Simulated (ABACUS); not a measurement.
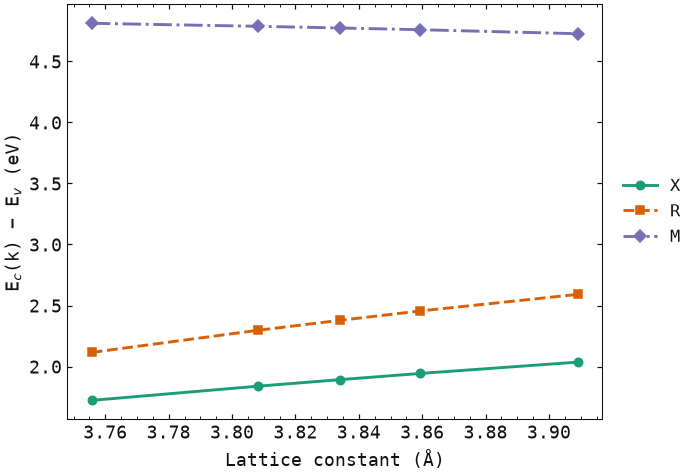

Lowest conduction level at each named k point, counted from the valence-band top at X.

System: CsCl-type TlCl, space group Pm-3m, 2 atoms in the cell. The cell is scaled uniformly. Method: PBEsol, SG15 ONCV 1.2 PBE, no spin polarisation, no spin-orbit coupling, 6×6×6 k mesh, 830 eV cutoff (ABACUS 3.10.1).

How does each level move from a = 3.756 Å to a = 3.909 Å?

X rises by 0.32 eV, R rises by 0.47 eV and M falls by 0.08 eV.

What are the deformation potentials dE/d ln V?

Straight lines against ln V have slopes of +2.6 eV at X, +4.0 eV at R and −0.7 eV at M.

Which of these conduction levels is lowest, and does that change?

The lowest is the one at X, over the whole range, so among these points the gap stays direct.

The values:
| cell | X (eV) | R (eV) | M (eV) |
| --- | --- | --- | --- |
| a = 3.756 Å | 1.72 | 2.12 | 4.81 |
| a = 3.808 Å | 1.84 | 2.30 | 4.79 |
| a = 3.834 Å | 1.89 | 2.38 | 4.77 |
| a = 3.859 Å | 1.94 | 2.46 | 4.76 |
| a = 3.909 Å | 2.04 | 2.59 | 4.73 |

The potentials were made for another functional. Spin-orbit coupling is left out, which matters for Tl. Γ is left out: the lowest level there has a kink along the series, as when two levels cross.

Wall times with 2 atoms in the input: PBEsol equation of state (4 runs), 3.6 to 4.6 s each; PBEsol band structure, 6.3 s. They ran on 4 MPI ranks of Intel Xeon Platinum 8488C (Sapphire Rapids). Launch command: `OMP_NUM_THREADS=1 mpirun -np 4 abacus > log`. This isn't a like-for-like benchmark. The hosts were shared, so the times are rough.
